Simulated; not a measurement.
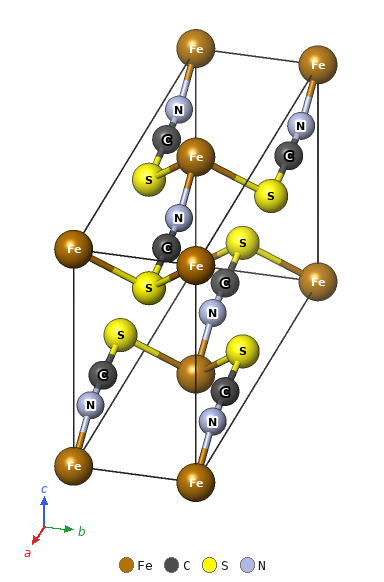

Ball-and-stick representation of a periodic structure, projected along [111]. One conventional unit cell is framed, with atoms on its boundary repeated.

Unit-cell dimensions: a = 10.571 Å, b = 3.770 Å, c = 6.749 Å, α = 90.00°, β = 103.57°, γ = 90.00°.

The composition is FeC₂S₂N₂.

> Which of the Bravais lattices applies?

Base-centred monoclinic.

> Which atoms are bonded to C?

One S and one N in a nearly linear arrangement (about 1.6 Å to S, 1.2 Å to N).

> What is the topology of the bonding, in broad terms?

The bonds build FeC2S2N2 layers parallel to (001).

Its origin is a measured structure from the Crystallography Open Database. The geometry comes from a coarse first relaxation with DFT PBE, scalar-relativistic, plane waves, PAW.

Time and hardware: the PBE cell relaxation behind this (7 atoms in its input) took 4.9 min on one thread of Intel Xeon Platinum 8259CL (Skylake/Cascade Lake), with a peak memory of 0.69 GiB. The host was shared with other jobs. The program was a development build.
